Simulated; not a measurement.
## Geometry relaxation, with input and output: SiO$_{2}$ (part 2 of 3)

Continued. System: SiO$_{2}$ (I4₁22, 12 atoms in the cell). Method: DFT LDA, scalar-relativistic, plane waves, PAW, no spin polarisation; cutoff 420 eV, 6×6×6 k-mesh, Gaussian smearing of 0.02 eV. The structure derives from a Materials Project entry.

Geometry of the input (Å; fractional positions):
```
-2.8379  2.8379  5.6602
2.8379  -2.8379  5.6602
2.8379  2.8379  -5.6602
Si 0.3750  0.9864  0.1114
Si 0.7364  0.1250  0.1114
Si 0.0136  0.6250  0.8886
Si 0.8750  0.2636  0.8886
O  0.7179  0.2821  0.0000
O  0.2821  0.7179  -0.0000
O  0.8663  0.3663  0.5000
O  0.8837  0.8837  0.0000
O  0.1163  0.1163  0.0000
O  0.0321  0.5321  0.0642
O  0.4679  0.9679  0.9358
O  0.6337  0.1337  0.5000
```

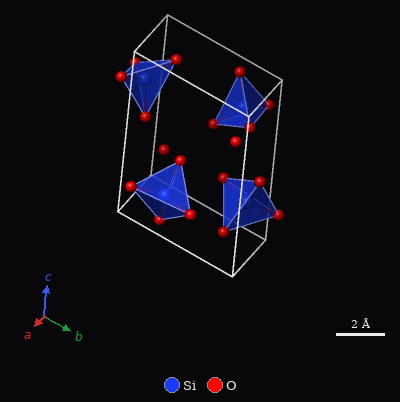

**Figure 1.** The geometry at step 9 of the log (polyhedral view of the reduced cell, seen slightly off an axis; polyhedra are completed across the faces of the cell).

## Output, continued
```
SCF iter   1: F=—  HF=-6889.104053 eV  |F-HF|=—  |Δ(HF+E_count)|=         —  Δρ=3.55e-4  dr2=3.16e-5  ethr=3.79e-7  ⟨swp⟩=4.4  Hψ=10457  notcnv=0
preconditioner: auto → Resta (q_TF=auto, 2.307 Å⁻¹)  ε∞=2.9  [insulator: Δε(μ)=4.814 eV  Ē_g=16.087 eV  σ=0.020 eV  W_gap=1.00  n_scr=36 (ndim 8)  ℏωp=22.5 eV  f_vac=0.249  D(μ)=0.00/eV (n_scr^D=0)  ε∞_Penn≈2.9]
SCF iter   2: F=—  HF=-6889.104047 eV  |F-HF|=—  |Δ(HF+E_count)|=   5.92e-6  Δρ=1.65e-4  dr2=7.71e-6  ethr=4.93e-8  ⟨swp⟩=2.0  Hψ=2040  notcnv=0
SCF iter   3: F=—  HF=-6889.104050 eV  |F-HF|=—  |Δ(HF+E_count)|=   3.20e-6  Δρ=5.51e-5  dr2=6.61e-7  ethr=1.20e-8  ⟨swp⟩=2.0  Hψ=2017  notcnv=0
SCF iter   4: F=—  HF=-6889.103936 eV  |F-HF|=—  |Δ(HF+E_count)|=   1.14e-4  Δρ=2.05e-6  dr2=4.09e-9  ethr=1.03e-9  ⟨swp⟩=3.0  Hψ=2254  notcnv=0
SCF iter   5: F=—  HF=-6889.103936 eV  |F-HF|=—  |Δ(HF+E_count)|=  2.30e-10  Δρ=1.06e-6  dr2=1.45e-9  ethr=6.38e-12  ⟨swp⟩=2.0  Hψ=2216  notcnv=0
SCF iter   6: F=-6889.103936 eV  HF=-6889.103936 eV  |F-HF|=9.09e-12  |Δ(HF+E_count)|=  2.56e-10  Δρ=1.47e-7  dr2=4.39e-11  ethr=1.00e-12  ⟨swp⟩=6.2  Hψ=7286  notcnv=0
SCF 7 converged in 6 iterations: F = -6889.103936 eV  dr2 = 4.39e-11
relax step   7: F+E_penalty+E_count = -6889.10393641 eV  Δ(F+E_penalty+E_count) = +2.668e-2 eV  max|allowed force component| = 1.659e-3 eV/Å  Δτ_max = 0.0000 Å  P = -0.268 GPa  Ω = 175.020 Å³  stress off target by 2.77e-1 GPa  SCF on the basis re-selected at this cell (its energy is not comparable with the rows above)  (6 SCF iters)
basis re-selected at this cell: Δ(F+E_penalty+E_count) = +2.668e-2 eV, ΔP = -0.268 GPa vs the last step (what re-selecting the basis moved, of the pressure what is left beyond the Pulay correction that the steps carried, after the strain that the cell walked since its last selection, with what the two solves' SCF thresholds leave and, on support functions, any second-order correction that the steps lacked; it is no measure of the basis error at this ecutwfc). This SCF's stress stands 2.77e-1 GPa from its target on what of the cell is left free (relax.cell.stress_tol is 5.00e-2 GPa) and its largest allowed force component is 1.66e-3 eV/Å (relax.f_tol is 5.00e-3 eV/Å): not within both, so this SCF does not close the relaxation
Crystal: 12 atoms, lattice volume = 174.393 Å³
Basis set: ecut = 420 eV, 3411 PW (Γ)
iter 1 solved again at ethr=1.20e-6 eV; its pass at ethr=3.10e-3 eV (dr2=7.68e-4 eV) is discarded
SCF iter   1: F=—  HF=-6889.107661 eV  |F-HF|=—  |Δ(HF+E_count)|=         —  Δρ=7.28e-4  dr2=6.80e-4  ethr=1.20e-6  ⟨swp⟩=3.4  Hψ=5506  notcnv=0
preconditioner: auto → Resta (q_TF=auto, 2.309 Å⁻¹)  ε∞=3.0  [insulator: Δε(μ)=4.823 eV  Ē_g=16.109 eV  σ=0.020 eV  W_gap=1.00  n_scr=36 (ndim 8)  ℏωp=22.5 eV  f_vac=0.246  D(μ)=0.00/eV (n_scr^D=0)  ε∞_Penn≈3.0]
SCF iter   2: F=—  HF=-6889.107481 eV  |F-HF|=—  |Δ(HF+E_count)|=   1.80e-4  Δρ=3.43e-4  dr2=1.04e-4  ethr=1.06e-6  ⟨swp⟩=2.1  Hψ=2025  notcnv=0
SCF iter   3: F=—  HF=-6889.107340 eV  |F-HF|=—  |Δ(HF+E_count)|=   1.41e-4  Δρ=1.30e-4  dr2=2.35e-5  ethr=1.63e-7  ⟨swp⟩=1.1  Hψ=1415  notcnv=0
SCF iter   4: F=—  HF=-6889.107336 eV  |F-HF|=—  |Δ(HF+E_count)|=   3.70e-6  Δρ=2.05e-5  dr2=9.05e-7  ethr=3.67e-8  ⟨swp⟩=2.6  Hψ=2297  notcnv=0
SCF iter   5: F=—  HF=-6889.107336 eV  |F-HF|=—  |Δ(HF+E_count)|=   4.76e-7  Δρ=1.69e-5  dr2=3.87e-7  ethr=3.00e-10  ⟨swp⟩=13.8  Hψ=10823  notcnv=0
SCF iter   6: F=-6889.107336 eV  HF=-6889.107336 eV  |F-HF|=8.40e-9  |Δ(HF+E_count)|=   5.95e-8  Δρ=3.29e-6  dr2=1.56e-8  ethr=3.00e-10  ⟨swp⟩=9.0  Hψ=8213  notcnv=0
SCF 8 converged in 6 iterations: F = -6889.107336 eV  dr2 = 1.56e-8
  greatest PAW one-centre occupation: 0.858 electrons in one spin orbital (limit 2), on the O atom at site 9 (counted from 0), in its partial waves of l = 0
relax step   8: F+E_penalty+E_count = -6889.10733627 eV  Δ(F+E_penalty+E_count) = -3.400e-3 eV  max|allowed force component| = 7.940e-3 eV/Å  Δτ_max = 0.0050 Å  P = +0.005 GPa  Ω = 174.393 Å³  energy of the carried Pulay correction = +2.831e-3 eV  (6 SCF iters, dr2 threshold 1.92e-7 eV, accepted)
Crystal: 12 atoms, lattice volume = 174.298 Å³
iter 1 solved again at ethr=5.35e-8 eV; its pass at ethr=3.10e-3 eV (dr2=3.42e-5 eV) is discarded
SCF iter   1: F=—  HF=-6889.107926 eV  |F-HF|=—  |Δ(HF+E_count)|=         —  Δρ=1.85e-4  dr2=3.78e-5  ethr=5.35e-8  ⟨swp⟩=3.1  Hψ=5402  notcnv=0
preconditioner: auto → Resta (q_TF=auto, 2.309 Å⁻¹)  ε∞=3.0  [insulator: Δε(μ)=4.814 eV  Ē_g=16.104 eV  σ=0.020 eV  W_gap=1.00  n_scr=36 (ndim 8)  ℏωp=22.5 eV  f_vac=0.246  D(μ)=0.00/eV (n_scr^D=0)  ε∞_Penn≈3.0]
SCF iter   2: F=—  HF=-6889.107916 eV  |F-HF|=—  |Δ(HF+E_count)|=   9.96e-6  Δρ=9.35e-5  dr2=8.65e-6  ethr=5.35e-8  ⟨swp⟩=2.1  Hψ=2082  notcnv=0
SCF iter   3: F=—  HF=-6889.107915 eV  |F-HF|=—  |Δ(HF+E_count)|=   6.78e-7  Δρ=3.14e-5  dr2=1.23e-6  ethr=1.35e-8  ⟨swp⟩=2.1  Hψ=1908  notcnv=0
SCF iter   4: F=—  HF=-6889.107796 eV  |F-HF|=—  |Δ(HF+E_count)|=   1.20e-4  Δρ=6.50e-6  dr2=5.48e-8  ethr=1.92e-9  ⟨swp⟩=2.0  Hψ=2109  notcnv=0
SCF iter   5: F=—  HF=-6889.107796 eV  |F-HF|=—  |Δ(HF+E_count)|=   1.08e-8  Δρ=2.85e-6  dr2=1.12e-8  ethr=8.56e-11  ⟨swp⟩=2.0  Hψ=1946  notcnv=0
SCF iter   6: F=-6889.107796 eV  HF=-6889.107796 eV  |F-HF|=7.86e-10  |Δ(HF+E_count)|=  3.53e-10  Δρ=7.64e-7  dr2=1.07e-9  ethr=6.16e-12  ⟨swp⟩=11.1  Hψ=8214  notcnv=0
SCF 9 converged in 6 iterations: F = -6889.107796 eV  dr2 = 1.07e-9
relax step   9: F+E_penalty+E_count = -6889.10779569 eV  Δ(F+E_penalty+E_count) = -4.594e-4 eV  max|allowed force component| = 9.102e-5 eV/Å  Δτ_max = 0.0015 Å  P = -0.001 GPa  Ω = 174.298 Å³  energy of the carried Pulay correction = +3.260e-3 eV  (6 SCF iters, dr2 threshold 3.94e-9 eV, accepted)
iter 1 solved again at ethr=4.15e-7 eV; its pass at ethr=3.10e-3 eV (dr2=2.66e-4 eV) is discarded
SCF iter   1: F=—  HF=-6889.104779 eV  |F-HF|=—  |Δ(HF+E_count)|=         —  Δρ=3.99e-5  dr2=4.18e-7  ethr=4.15e-7  ⟨swp⟩=4.5  Hψ=10437  notcnv=0
preconditioner: auto → Resta (q_TF=auto, 2.309 Å⁻¹)  ε∞=3.0  [insulator: Δε(μ)=4.813 eV  Ē_g=16.104 eV  σ=0.020 eV  W_gap=1.00  n_scr=36 (ndim 8)  ℏωp=22.5 eV  f_vac=0.246  D(μ)=0.00/eV (n_scr^D=0)  ε∞_Penn≈3.0]
SCF iter   2: F=—  HF=-6889.104657 eV  |F-HF|=—  |Δ(HF+E_count)|=   1.22e-4  Δρ=1.84e-5  dr2=1.16e-7  ethr=6.53e-10  ⟨swp⟩=2.6  Hψ=2427  notcnv=0
SCF iter   3: F=—  HF=-6889.104657 eV  |F-HF|=—  |Δ(HF+E_count)|=   1.09e-8  Δρ=8.03e-6  dr2=1.40e-8  ethr=1.81e-10  ⟨swp⟩=2.1  Hψ=2043  notcnv=0
SCF iter   4: F=—  HF=-6889.104657 eV  |F-HF|=—  |Δ(HF+E_count)|=   4.77e-9  Δρ=4.47e-7  dr2=2.37e-10  ethr=2.19e-11  ⟨swp⟩=2.0  Hψ=2280  notcnv=0
SCF iter   5: F=-6889.104657 eV  HF=-6889.104657 eV  |F-HF|=3.64e-12  |Δ(HF+E_count)|=  3.37e-11  Δρ=1.63e-7  dr2=3.94e-11  ethr=1.00e-12  ⟨swp⟩=8.3  Hψ=6623  notcnv=0
SCF 10 converged in 5 iterations: F = -6889.104657 eV  dr2 = 3.94e-11
relax step  10: F+E_penalty+E_count = -6889.10465711 eV  Δ(F+E_penalty+E_count) = +3.139e-3 eV  max|allowed force component| = 1.076e-4 eV/Å  Δτ_max = 0.0000 Å  P = -0.018 GPa  Ω = 174.298 Å³  stress off target by 2.23e-2 GPa  SCF on the basis re-selected at this cell (its energy is not comparable with the rows above)  (5 SCF iters)
```

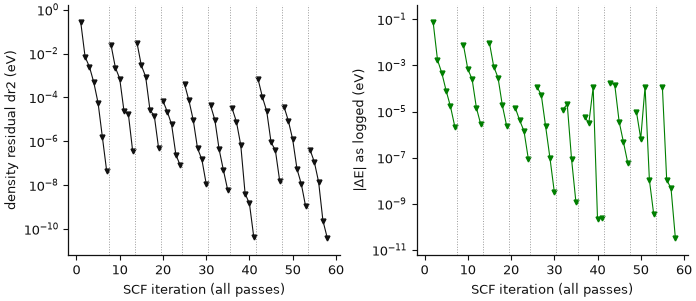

**Figure 2.** Convergence of the self-consistent field: density residual dr2 and size of the energy change against the SCF iteration. The dotted lines part the SCF passes of the relaxation: geometry steps, rejected trials and re-solves on a re-selected basis. The 10 passes take 5 to 7 iterations each, 58 in all.

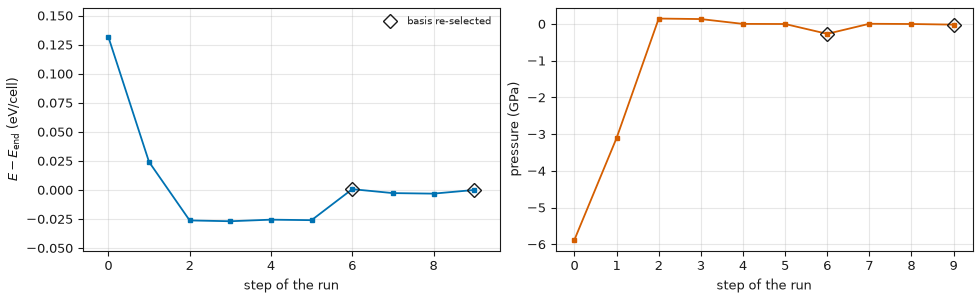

**Figure 3.** Progress of the relaxation, step by step (the first geometry is step 0 here and step 1 in the log).

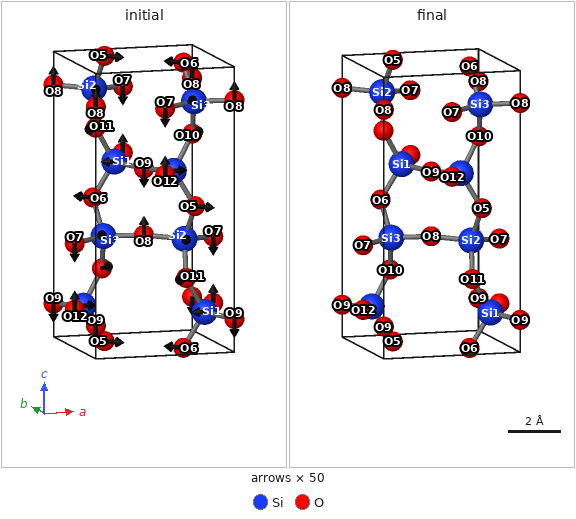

**Figure 4.** Before (left) and after (right) the relaxation, at one scale (ball-and-stick view of the cell 2 times as large as that of the calculation, set on its symmetry axes, seen slightly off an axis). The black arrows give the displacements (without the part carried along by the change of the cell), magnified 50 times. The largest moves relative to the cell, 0.018 Å, are those of O5, O6, O10 and O11. By element the largest moves are O 0.018 Å, Si 0.011 Å. Cell: a = b 5.676 → 5.585 Å (−1.6 %), c 11.320 → 11.176 Å (−1.3 %). Volume −4.4 %. Distances before and after: Si1–O11 1.643 → 1.623 Å, Si1–O12 1.625 → 1.606 Å. The space group stays I4_122 (No. 98). Over 7 geometry steps the energy falls by 0.135 eV per cell of the calculation. Largest force component: 0.38 eV/Å at the start, 0.00011 eV/Å at the end. Pressure: −5.87 GPa at the start and −0.02 GPa at the end. 1 further SCF at an unchanged geometry re-selected the plane-wave basis for the new cell. The energy change given includes the shifts at the re-selections in mid-walk, which come without any move. A last SCF at the same geometry on a re-selected plane-wave basis shifts the energy by +3.1 meV per cell of the calculation. (Atoms are counted from 1 in the order of the input.)

```
basis re-selected at this cell: Δ(F+E_penalty+E_count) = +3.139e-3 eV, ΔP = -0.017 GPa vs the last step (what re-selecting the basis moved, of the pressure what is left beyond the Pulay correction that the steps carried, after the strain that the cell walked since its last selection, with what the two solves' SCF thresholds leave and, on support functions, any second-order correction that the steps lacked; it is no measure of the basis error at this ecutwfc). This SCF's stress stands 2.23e-2 GPa from its target on what of the cell is left free (relax.cell.stress_tol is 5.00e-2 GPa) and its largest allowed force component is 1.08e-4 eV/Å (relax.f_tol is 5.00e-3 eV/Å): within both
SCF converged after 5 iterations
Free energy (F): -6889.104657 eV
Harris-Foulkes:  -6889.104657 eV  (|F-HF|=3.64e-12)
Internal energy: -6889.104657 eV  (E = F + TS)
E sigma→0 (E₀):  -6889.104657 eV
Fermi energy:    3.759328 eV
--- Per-component energies (eV) ---
  E_band       = -372.250944
  E_kinetic    = 1603.782100
  E_local      = -4758.470871  (includes V_loc(G=0)·N_el)
  E_nonlocal   = 501.848680
  E_hartree    = 1769.327582
  E_xc         = -803.183669
  E_vxc        = -939.993030  (∫ρ·V_xc dr)
  E_paw        = -3132.228780  (= ΣΔE_a)
  E_vpaw       = -318.093977  (= ΣTr[D̂ρ^β])
  E_aug_tail   = 0.020994  (compensation charges beyond the density's cutoff)
  E_ewald      = -2071.313388
  E_core_change = 1.112695  (= ΣΔE_core)
  E_smearing   = -0.000000  (= −TS)
  E_closure    = -0.000000  (closes the sum)
  Σ components = -6889.104657   (vs F -6889.104657, Δ=0.00e0)
--- Forces (eV/Å), atoms counted from 1 ---
  atom   1  Si     0.00008357     0.00000000    -0.00000000
  atom   2  Si    -0.00000000     0.00008357    -0.00000000
  atom   3  Si    -0.00000000    -0.00008357     0.00000000
  atom   4  Si    -0.00008357     0.00000000     0.00000000
  atom   5  O      0.00010755    -0.00010755    -0.00000000
  atom   6  O     -0.00010755     0.00010755     0.00000000
  atom   7  O     -0.00000000    -0.00000000     0.00001268
  atom   8  O      0.00000000    -0.00000000    -0.00001268
  atom   9  O      0.00000000     0.00000000     0.00001268
  atom  10  O      0.00010755     0.00010755     0.00000000
  atom  11  O     -0.00010755    -0.00010755    -0.00000000
  atom  12  O      0.00000000     0.00000000    -0.00001268
  max |Σ_I F_I| component: 5.61e-18 eV/Å
--- Stress (GPa, compression-positive) ---
       -0.022333       0.000000       0.000000
        0.000000      -0.022333      -0.000000
        0.000000      -0.000000      -0.008447
  P = ⅓ Tr σ = -0.0177 GPa (-0.177 kbar)
--- Band table (eV; the first three rows and the last of 30) ---
  k-point 0: bands = ["-18.3222", "-16.8963", "-16.6795", "-16.6795", "-16.3656", "-16.2330", "-16.0257", "-15.6671", "-7.5416", "-7.5416", "-5.8793", "-4.8030", "-4.8030", "-4.0558", "-4.0558", "-3.9687", "-2.8122", "-2.2069", "-1.7555", "-1.3782", "-1.3782", "-0.9185", "-0.9185", "-0.8202", "-0.5488", "-0.5488", "-0.3205", "-0.2780", "0.6264", "0.6264", "1.0828", "1.3527", "6.1660", "8.6481", "8.7750", "10.0533", "10.0533", "10.3362", "10.5923", "10.6327", "11.1287", "12.0862", "12.0862", "12.1587"]
  k-point 1: bands = ["-18.2447", "-17.0412", "-16.8775", "-16.5876", "-16.2503", "-16.2223", "-15.9533", "-15.7032", "-7.5052", "-7.3378", "-6.1642", "-4.9153", "-4.6113", "-4.1177", "-4.0586", "-3.8832", "-2.7584", "-2.2541", "-1.6942", "-1.5209", "-1.3468", "-1.1468", "-0.9657", "-0.7487", "-0.7379", "-0.5165", "-0.2672", "0.1754", "0.4771", "0.5317", "1.0540", "1.2737", "6.6021", "8.8214", "9.0981", "10.0794", "10.0980", "10.3199", "10.4066", "10.6594", "11.1825", "11.7785", "12.2172", "12.4735"]
  k-point 2: bands = ["-18.0368", "-17.2141", "-17.2098", "-16.5194", "-16.2052", "-16.1020", "-15.8131", "-15.8015", "-7.4123", "-6.7788", "-6.5984", "-5.3122", "-4.3716", "-4.1972", "-4.0380", "-3.7702", "-2.6897", "-2.4616", "-1.9045", "-1.6130", "-1.2137", "-1.1970", "-1.0433", "-0.6300", "-0.6185", "-0.3196", "-0.2528", "0.1191", "0.2087", "0.7145", "0.7573", "1.2472", "7.5925", "9.2073", "9.7958", "10.0784", "10.1355", "10.3010", "10.3040", "10.6706", "11.4371", "11.5101", "12.0638", "12.1662"]
  k-point 29: bands = ["-17.8038", "-17.8038", "-17.1134", "-16.2295", "-16.2295", "-16.1581", "-15.7179", "-15.7179", "-8.4651", "-6.7569", "-5.0473", "-4.9785", "-4.9785", "-4.9448", "-4.3921", "-3.2203", "-2.5487", "-2.5487", "-1.4125", "-1.4125", "-1.3301", "-1.3298", "-1.0343", "-0.7709", "-0.5051", "-0.4695", "0.1035", "0.1035", "0.5011", "0.7965", "0.7996", "0.7996", "7.8151", "7.8151", "9.1535", "9.1535", "9.6191", "9.9375", "10.2055", "10.2055", "10.4340", "11.0590", "12.3366", "12.3366"]
```

The LDA cell relaxation behind this (12 atoms in its input) took 2.1 min (wall time) on 2 threads of Arm Neoverse V1, with a peak memory of 0.52 GiB. Command: `dft run input.yaml --threads 2 --pin off --max-ram 5120MiB --backend cpu --events-out ev --progress --plain --runs-dir out`. The host was shared with other jobs. The program was a development build.
